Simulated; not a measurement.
## Wannier-function calculation of CdS

CdS (F-43m, 2 atoms in the cell), computed with maximally localised Wannier functions of r2SCAN bands, plane waves, PAW, no spin polarisation.

The structure derives from an entry of the Crystallography Open Database. The geometry comes from this level: r2SCAN. It belongs to a series of runs on one base structure; here: anion s p.

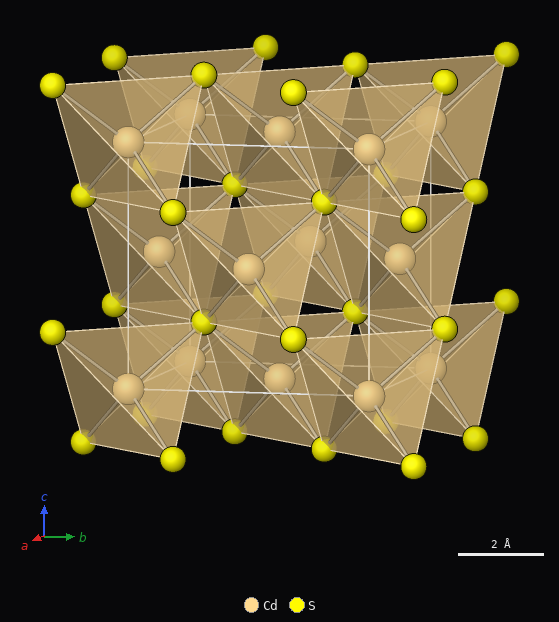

**Figure 1.** The input geometry (polyhedral view of the cell 4 times as large as that of the calculation, set on its symmetry axes, seen slightly off an axis; polyhedra are completed across the faces of the cell).

**Results in brief**

- outcome: converged
- space group (tolerance 0.01 Å): F-43m (216)
- electrons treated: 26
- free energy: −9175.6087 eV
- total spread of the Wannier functions: 7.899 Å²
- Fermi energy: 6.319 eV
- gap on the k-point mesh: 1.54 eV
- hardware: 4 threads of Arm Neoverse N1, 98 GiB of memory available, shared host
- wall time: 5.6 s (CPU time 19 s)
- peak memory: 0.43 GiB

**Input**
```yaml
crystal:
  lattice:
    - [0.0, 2.9392138883, 2.9392138883]
    - [2.9392138883, 0.0, 2.9392138883]
    - [2.9392138883, 2.9392138883, 0.0]
  atoms:
    - { symbol: Cd, position: [0.0, 0.0, 0.0] }
    - { symbol: S, position: [0.25, 0.25, 0.25] }
kpoints:
  mp_grid: { grid: [6, 6, 6] }
  band_path:
    path:
      - [[0.0, 0.0, 0.0], [-0.5, -0.5, -7.54108723815e-34], [-0.375, -0.375, 0.25]]
      - [[-0.375, -7.545678896639e-17, 0.375], [0.0, 0.0, 0.0], [1.412652577036e-17, 1.412652577036e-17, 0.5], [-0.5, -0.25, 0.25], [-0.5, -0.5, -7.54108723815e-34]]
    npoints: 10
hamiltonian:
  xc: r2scan
scf:
  occupations: { method: fixed }
  n_extra_bands: 6
output:
  forces: false
  stress: false
  eigenvalues: true
  wannier:
    kmesh: [6, 6, 6]
    projections: [{ species: S, l: s, shell: 3 }, { species: S, l: p, shell: 3 }]
    minimise: true
    write_hr: true
    conv_tol: 1.0e-08
    max_iter: 3000
  write_density: true
  write_potential: true
  elf: true
  volumetric_format: npy
```

**File wannier.win**
```
! dft wannier90 interface
! projections by site (counted from 0) and shell: 1 3S, 1 3P
! states of the run's bands (counted from 1): 5-5, 11-13
! their least projectability: 0.7862
num_bands = 4
num_wann  = 4
num_iter  = 2000
conv_tol = 1e-8
conv_window = 5
guiding_centres = true
write_hr = true

begin unit_cell_cart
Ang
                      0.0             2.9392138883             2.9392138883
             2.9392138883                      0.0             2.9392138883
             2.9392138883             2.9392138883                      0.0
end unit_cell_cart

begin atoms_frac
Cd                       0.0                      0.0                      0.0
S                       0.25                     0.25                     0.25
end atoms_frac

mp_grid = 6 6 6
```

Launch command:
```bash
dft run input.yaml --threads 4 --pin off --max-ram 3686MiB --backend cpu --events-out ev --progress --plain --runs-dir out
```

**The program's output**
```
scf.n_extra_bands = 6 over 13 filled bands (N_el = 26.0): the run solves 19 bands
Engine: dft, aarch64-unknown-linux-gnu
Pseudopotentials: kind: paw
Pseudopotential: Cd, paw, valence charge 20, recommended cutoff 500 eV (meta_gga), Cd.paw
Pseudopotential: S, paw, valence charge 6, recommended cutoff 500 eV (meta_gga), S.paw
Functional definition: r2SCAN
  parameter k0 = 0.174
  parameter k1 = 0.065
  parameter a1 = 4.9479
  exchange = r2scan_x(k0 = k0, k1 = k1, a1 = a1)
  correlation = r2scan_c
Crystal: 2 atoms, lattice volume = 50.784 Å³
Basis set: ecut = 500 eV, 1243 PW (Γ), exchange–correlation on 128×128×128 points (64 copies of the dense FFT grid, shifted against one another)
Bands: 19, of which v1, the nominal top of the filled ones, is band 13 counted from 1 (12 counted from 0)
Symmetry: 24 space group operations
Space group: F-43m (ITA 216), of the structure as read, at distance tolerance 3.7e-5 Å
k-points: 16 of 216 (time reversal used)
Non-local potential: Cd, projectors of the file, l = 0: 3, l = 1: 2, l = 2: 2, l = 3: 1
Non-local potential: S, projectors of the file, l = 0: 2, l = 1: 2, l = 2: 2
PAW form: soft (Blöchl's): semilocal exchange-correlation on the pseudo side does not see the compensation charge
PAW frozen core: Cd, regenerated for the run's functional (the file was generated under x = pbe(κ = 0.804, μ = 0.2195149727645171), c = pbe(β = 0.06672455060314922))
PAW frozen core: S, regenerated for the run's functional (the file was generated under x = pbe(κ = 0.804, μ = 0.2195149727645171), c = pbe(β = 0.06672455060314922))
PAW one-centre angular grid: Cd, 590 points (default); XC on 160 Gauss nodes
PAW one-centre angular grid: S, 302 points (default); XC on 160 Gauss nodes
Initial density: superposition of atomic densities (neutral atoms: chi_scale 0, normalization atom), corrected by the library's trained network
Initial wavefunctions: pseudopotential atomic-orbital guess
Functional: x = r2scan, c = r2scan; τ floored in thin density (d = 2e-4 eV/Å³)
SCF iter   1: F=—  HF=-9175.597271 eV  |F-HF|=—  |Δ(HF+E_count)|=         —  Δρ=5.97e-3  dr2=9.57e-3  dr2_τ=1.59e-2  ethr=1.77e-3  ⟨swp⟩=4.9  Hψ=1279  notcnv=0  defer=61
preconditioner: auto → none  [insulator: Δε(μ)=1.518 eV  Ē_g=14.651 eV  n_scr=14 (ndim 8)  ℏωp=22.1 eV  f_vac=0.140  ε∞_Penn≈3.3]
SCF iter   2: F=—  HF=-9175.607887 eV  |F-HF|=—  |Δ(HF+E_count)|=   1.06e-2  Δρ=3.06e-3  dr2=2.04e-3  dr2_τ=4.37e-4  ethr=3.68e-5  ⟨swp⟩=3.6  Hψ=675  notcnv=0  defer=61
SCF iter   3: F=—  HF=-9175.608598 eV  |F-HF|=—  |Δ(HF+E_count)|=   7.11e-4  Δρ=1.31e-3  dr2=4.61e-4  dr2_τ=4.91e-5  ethr=7.86e-6  ⟨swp⟩=2.2  Hψ=431  notcnv=0  defer=61
SCF iter   4: F=—  HF=-9175.608715 eV  |F-HF|=—  |Δ(HF+E_count)|=   1.18e-4  Δρ=6.23e-5  dr2=9.18e-7  dr2_τ=1.67e-7  ethr=1.77e-6  ⟨swp⟩=3.0  Hψ=522  notcnv=0  defer=61
SCF iter   5: F=—  HF=-9175.608701 eV  |F-HF|=—  |Δ(HF+E_count)|=   1.45e-5  Δρ=1.41e-5  dr2=5.03e-8  dr2_τ=1.53e-8  ethr=3.53e-9  ⟨swp⟩=2.0  Hψ=423  notcnv=0  defer=27
SCF iter   6: F=-9175.608701 eV  HF=-9175.608701 eV  |F-HF|=1.85e-9  |Δ(HF+E_count)|=   7.49e-8  Δρ=2.80e-6  dr2=4.27e-9  dr2_τ=2.51e-10  ethr=1.93e-10  ⟨swp⟩=6.0  Hψ=1366  notcnv=0
SCF 1 converged in 6 iterations: F = -9175.608701 eV  dr2 = 4.27e-9
  greatest PAW one-centre occupation: 1.002 electrons in one spin orbital (limit 2), on the Cd atom at site 0 (counted from 0), in its partial waves of l = 1
```

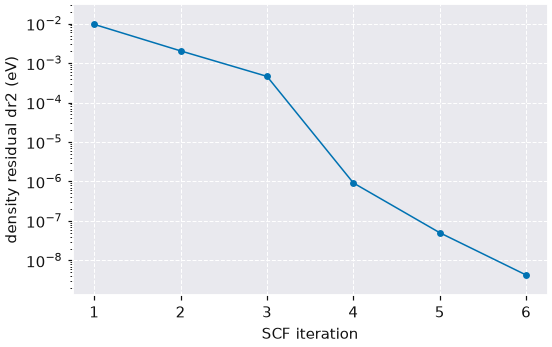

**Figure 2.** Convergence of the self-consistent field: density residual dr2 against the SCF iteration. The residual falls at every step.

```
NSCF: frozen V_eff on 62 k-points
NSCF: frozen V_eff on 19 k-points
the Wannier pass solved 19 of the 216 points of its mesh, and has the states at the others by symmetry: states obtained by the crystal's operations at points that were solved too leave a residual of 5.83e-13 eV (read by the count's bands and the next), within 6.67e-6 eV
SCF converged after 6 iterations
Free energy (F): -9175.608701 eV
Harris-Foulkes:  -9175.608701 eV  (|F-HF|=1.85e-9)
Internal energy: -9175.608701 eV  (E = F + TS)
E sigma→0 (E₀):  -9175.608701 eV
Fermi energy:    6.318778 eV
--- Per-component energies (eV) ---
  E_band       = -540.952257
  E_kinetic    = 611.715709
  E_local      = -4049.121147  (includes V_loc(G=0)·N_el)
  E_nonlocal   = 63.149029
  E_hartree    = 1859.202030
  E_xc         = -259.878529
  E_vxc        = -340.101496  (∫ρ·V_xc dr)
  E_paw        = -4715.923730  (= ΣΔE_a)
  E_vpaw       = -566.722346  (= ΣTr[D̂ρ^β])
  E_aug_tail   = 0.000007  (compensation charges beyond the density's cutoff)
  E_vtau       = 21.725895  (kinetic-family band-sum trace: ∫τ·v_τ [+ j·A + Jᵃ·Aᵃ] dr)
  E_ewald      = -2684.077532
  E_core_change = -0.674537  (= ΣΔE_core)
  E_smearing   = -0.000000  (= −TS)
  E_closure    = 0.000000  (closes the sum)
  Σ components = -9175.608701   (vs F -9175.608701, Δ=0.00e0)
--- Band table (eV; the first three rows and the last of 16) ---
  k-point 0: bands = ["-97.7192", "-57.8823", "-57.8823", "-57.8823", "-6.3994", "-1.5978", "-1.5978", "-1.5978", "-1.1262", "-1.1262", "6.3188", "6.3188", "6.3188", "7.8605", "13.3867", "13.3867", "13.3867", "18.1533", "18.2030"]
  k-point 1: bands = ["-97.7193", "-57.8825", "-57.8823", "-57.8823", "-6.2976", "-1.5610", "-1.5610", "-1.4923", "-1.1266", "-1.1266", "4.8748", "6.1207", "6.1207", "8.9906", "12.9773", "13.7003", "13.7003", "17.4004", "17.4004"]
  k-point 2: bands = ["-97.7193", "-57.8828", "-57.8824", "-57.8824", "-6.0931", "-1.5000", "-1.5000", "-1.1208", "-1.1100", "-1.1100", "2.9827", "5.7578", "5.7578", "9.7176", "13.4198", "13.8890", "13.8890", "17.6649", "17.8331"]
  k-point 15: bands = ["-97.7193", "-57.8828", "-57.8826", "-57.8826", "-5.8664", "-1.3647", "-1.3294", "-1.2014", "-1.0856", "-0.5592", "2.5094", "4.2069", "4.2378", "11.3664", "11.8315", "15.0034", "15.0977", "17.9750", "19.8958"]
Wannier search: line search 1 of at most 3000: gauge-dependent spread (as the search counts it) 1.6950227 Å², largest recent change 7.2e-2 Å² and fall left 8.2e-5 Å² against conv_tol 1.0e-8 Å², 0 stops escaped
```

**File rho_z.tsv**
```
# z_ang	rho[e/angstrom^3]
# format = dft-planar-average/11
# lattice	0.000000000	2.939213888	2.939213888
# lattice	2.939213888	0.000000000	2.939213888
# lattice	2.939213888	2.939213888	0.000000000
# sites	2
# site	48	0.000000000	0.000000000	0.000000000
# site	16	1.469606944	1.469606944	1.469606944
0.000000	1.498950e0
0.129896	1.469743e0
0.259792	1.335590e0
0.389688	1.134580e0
0.519585	9.135597e-1
0.649481	7.120161e-1
0.779377	5.528979e-1
0.909273	4.416208e-1
1.039169	3.709498e-1
1.169065	3.281024e-1
1.298961	3.005070e-1
1.428857	2.784400e-1
1.558754	2.554350e-1
1.688650	2.284358e-1
1.818546	1.978472e-1
1.948442	1.664286e-1
2.078338	1.374070e-1
2.208234	1.130637e-1
2.338130	9.433618e-2
2.468026	8.126229e-2
2.597923	7.376624e-2
2.727819	7.235745e-2
2.857715	7.862780e-2
2.987611	9.616243e-2
3.117507	1.324857e-1
3.247403	2.003547e-1
3.377299	3.151308e-1
3.507195	4.873815e-1
3.637092	7.138621e-1
3.766988	9.718042e-1
3.896884	1.220267e0
4.026780	1.409867e0
```

**File wannier.spreads.toml**
```
omega_i_ang2 = 7.551479711687634
omega_d_ang2 = 0.0013455006168659805
omega_od_ang2 = 0.346262923078128
omega_total_ang2 = 7.899088135382628
least_projectability = 0.786192503622703
b_vectors_match_mmn = true
n_iter = 22
converged = true
rejected_fitted_steps = 1

[[wannier]]
r = [1.120931248230957, 1.1209312480364626, 1.1209312481146483]
spread = 1.9747720336874623

[[wannier]]
r = [1.8182826402957413, 1.8182826401283656, 1.1209312481983291]
spread = 1.9747720337515133

[[wannier]]
r = [1.8182826400614818, 1.1209312482442122, 1.818282640334794]
spread = 1.974772033955679

[[wannier]]
r = [1.120931248036049, 1.8182826402129073, 1.8182826400115149]
spread = 1.9747720339881623

[[curvature_check]]
after_line_search = 8
omega_tilde_before_ang2 = 1.6948497238440074
krylov_steps = 26
lowest_ritz_value_ang2 = -1.7566056693406928
residual_ang2 = 5.414237052124057e-9
settled = true
first_negative_step = 2
curvature_along_ang2 = -0.5806789493119221
angle_rad = 1.5707963267948968
omega_tilde_after_ang2 = 0.9949316805362337
outcome = "escaped"

[[curvature_check]]
after_line_search = 22
omega_tilde_before_ang2 = 0.347608423694994
krylov_steps = 14
lowest_ritz_value_ang2 = 1.2841368696846318
residual_ang2 = 9.114608318562479e-9
settled = true
outcome = "no-negative-curvature"
```

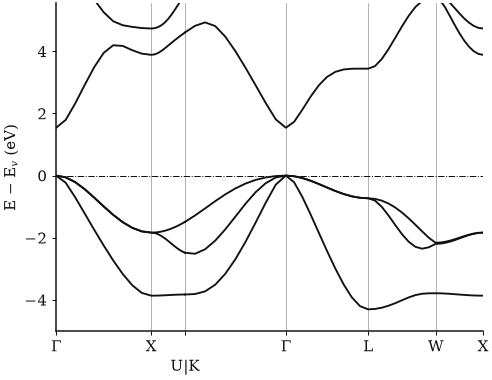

**Figure 3.** Band structure along Γ–X–U|K–Γ–L–W–X, with energies from the valence-band top. There is a gap of 1.54 eV on this path, direct, at Γ.

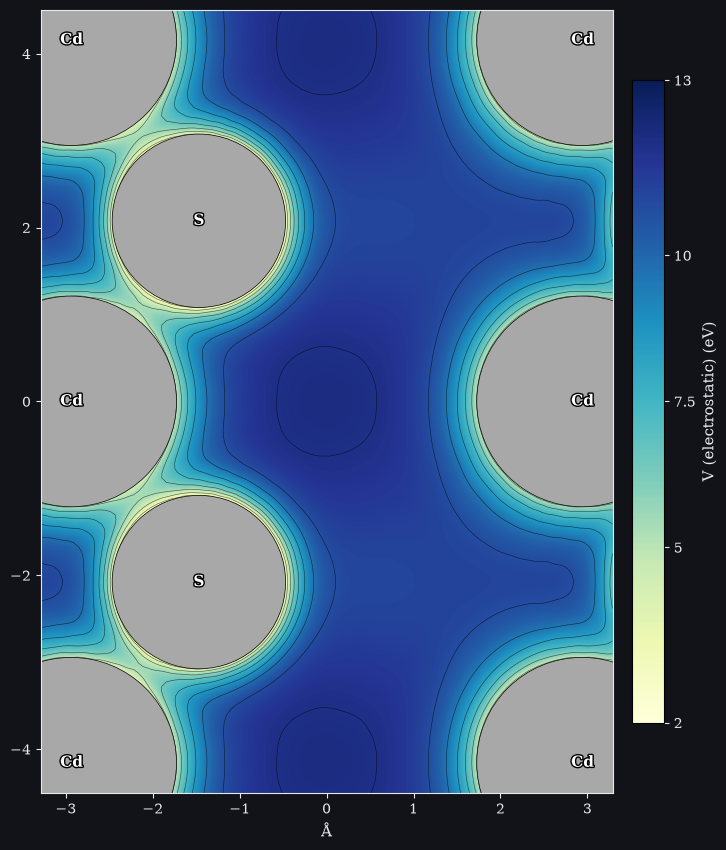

**Figure 4.** Electrostatic potential (local pseudopotential plus Hartree) felt by an electron on the (110) plane of the conventional cell. Grey discs, where drawn, cover atomic cores. Atoms in the plane: Cd and S. Outside the cores the potential energy rises away from the atoms and is highest about 2.5 Å from the nearest atoms; outside the discs it spans about 10 eV, and its zero is arbitrary. The plotted fields are those of the smooth pseudo-waves, so they aren't physical inside the PAW spheres.

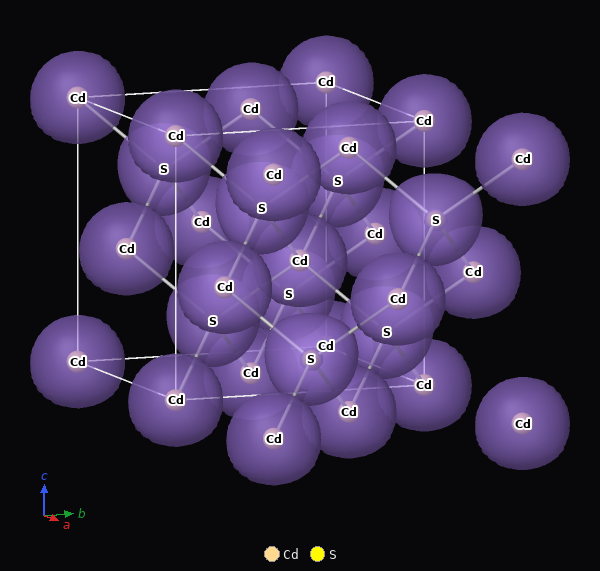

**Figure 5.** Isosurface of the valence electron density at 0.5 e/Å³ (purple), seen slightly off an axis. Sticks mark near contacts. The outline is the cell set on symmetry axes. At this value the density breaks into separate islands; it holds about 80 % of the electrons treated as valence (semicore included). It is pinched off along the Cd–S (2.55 Å) contacts. On the grid the lowest density along these lines, outside the cores, is 0.4 e/Å³ (Cd–S, 2.55 Å).
